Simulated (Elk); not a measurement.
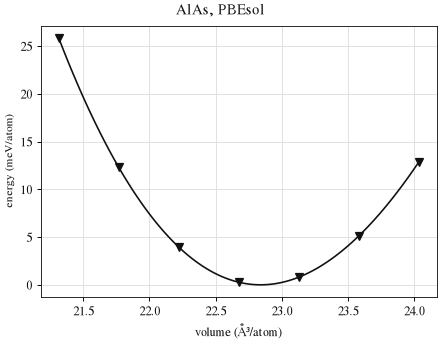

The picture above shows the energy against volume for AlAs, space group F-43m (No. 216).

Cell as given: a = 4.003 Å, b = 4.003 Å, c = 4.003 Å, α = 60.00°, β = 60.00°, γ = 60.00°; 2 atoms.

Computed with Elk 11.2.3 (patched build): all-electron LAPW DFT, no spin polarisation; energies at scaled volumes of the given cell, shape and fractions fixed, counted from the fit's minimum, third-order Birch-Murnaghan fit. Level: PBEsol.

k mesh 8×8×8; occupations Fermi–Dirac; smearing width 0.05 eV; potentials APW+lo converged; program settings rgkmax 10.

Tabulate the plotted points.

```
volume (Å³/atom)  energy (meV/atom)
           21.31              25.86
           21.77              12.32
           22.22               3.96
           22.67               0.27
           23.13               0.80
           23.58               5.12
           24.04              12.85
```

Cost: the PBEsol equation of state behind this (2 atoms in its input) took 11 min of wall time on 4 threads of Arm Neoverse V1. Command: `OMP_NUM_THREADS=4 elk`. The host was shared with other jobs.
